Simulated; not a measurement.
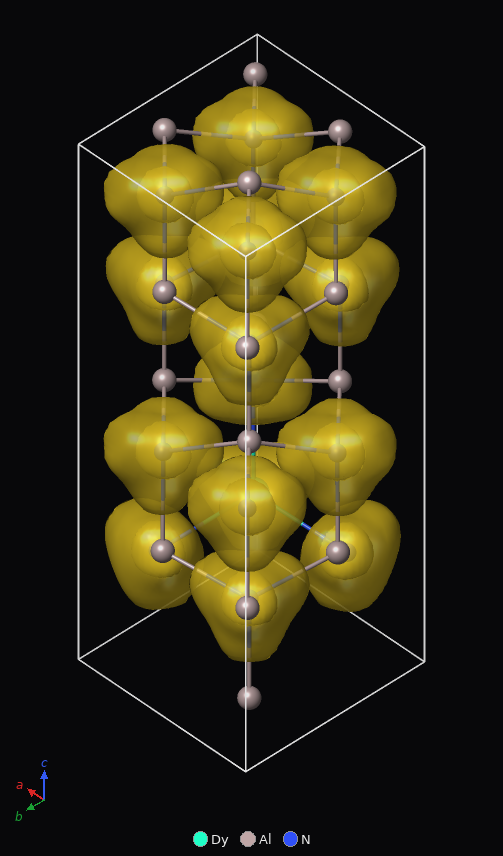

The picture shows: DyAl$_{15}$N$_{16}$ (cell with a defect). Isosurface of the electron localisation function at 0.75 (yellow), seen at an oblique angle. Only the valence region is drawn (cores and ρ < 0.01 e/Å³ removed). Sticks mark near contacts.

The SCF solution may not be the lowest one; Hubbard U of 3 eV on Dy f only; spin-polarised.

Computed with an electronic-structure code, DFT PBE+U, scalar-relativistic, plane waves, PAW.

Core electrons are frozen (PAW), and the valence fields are smoothed inside the atomic spheres.

```yaml
crystal:
  lattice:
    - [3.13020, -5.42167, 0.00000]
    - [3.13020, 5.42167, 0.00000]
    - [0.00000, 0.00000, 10.03604]
  atoms:
    - { symbol: Dy, position: [0.66590, 0.33292, 0.25359] }
    - { symbol: Al, position: [0.66753, 0.33374, 0.74668] }
    - { symbol: Al, position: [0.16499, 0.32982, 0.24687] }
    - { symbol: Al, position: [0.16884, 0.33659, 0.75058] }
    - { symbol: Al, position: [0.67154, 0.83575, 0.24712] }
    - { symbol: Al, position: [0.66476, 0.83236, 0.75064] }
    - { symbol: Al, position: [0.16500, 0.83513, 0.24688] }
    - { symbol: Al, position: [0.16884, 0.83220, 0.75058] }
    - { symbol: Al, position: [0.32902, 0.16449, 0.50793] }
    - { symbol: Al, position: [0.32853, 0.16424, 0.99266] }
    - { symbol: Al, position: [0.83709, 0.16439, 0.50776] }
    - { symbol: Al, position: [0.83641, 0.16467, 0.99304] }
    - { symbol: Al, position: [0.33437, 0.66716, 0.49720] }
    - { symbol: Al, position: [0.33415, 0.66705, 0.99958] }
    - { symbol: Al, position: [0.83709, 0.67264, 0.50776] }
    - { symbol: Al, position: [0.83641, 0.67169, 0.99304] }
    - { symbol: N, position: [0.66808, 0.33401, 0.47201] }
    - { symbol: N, position: [0.66697, 0.33346, 0.94025] }
    - { symbol: N, position: [0.16683, 0.33179, 0.43968] }
    - { symbol: N, position: [0.16943, 0.33826, 0.93757] }
    - { symbol: N, position: [0.66967, 0.83481, 0.43984] }
    - { symbol: N, position: [0.66304, 0.83149, 0.93771] }
    - { symbol: N, position: [0.16684, 0.83499, 0.43968] }
    - { symbol: N, position: [0.16943, 0.83112, 0.93758] }
    - { symbol: N, position: [0.30186, 0.15091, 0.17856] }
    - { symbol: N, position: [0.32931, 0.16463, 0.69577] }
    - { symbol: N, position: [0.84899, 0.15201, 0.17919] }
    - { symbol: N, position: [0.83661, 0.16462, 0.69570] }
    - { symbol: N, position: [0.33427, 0.66711, 0.19164] }
    - { symbol: N, position: [0.33423, 0.66709, 0.68707] }
    - { symbol: N, position: [0.84899, 0.69693, 0.17920] }
    - { symbol: N, position: [0.83661, 0.67194, 0.69570] }
```

Question: Describe the localisation domains.

Answer: The surface consists of 16 regions on N in which the atom's valence shell and bonds are merged, counted in one cell of 32 atoms. Any copies at cell faces, edges or corners count once. Profiles from the grid: Al–N (1.85 Å): the ELF peaks at about 0.85 in the valence shell of N, 0.7 Å from its nucleus, and is about 0.85 at the midpoint. Dy–N (2.11 Å): the ELF peaks at about 0.80 in the valence shell of N, 0.6 Å from its nucleus, and drops to about 0.30 between the two atoms: no shared electron pair shows on this line.

Run time: the PBE+U relaxation behind this (32 atoms in its input) took 97 s of wall time on 8 threads of Arm Neoverse V2, with a peak memory of 1.9 GiB. The command was `dft run input.yaml --threads 8 --pin off --max-ram 16384MiB --backend cpu --events-out ev --progress --plain --runs-dir out`. The host was shared, so the time is rough. The program was a development build.
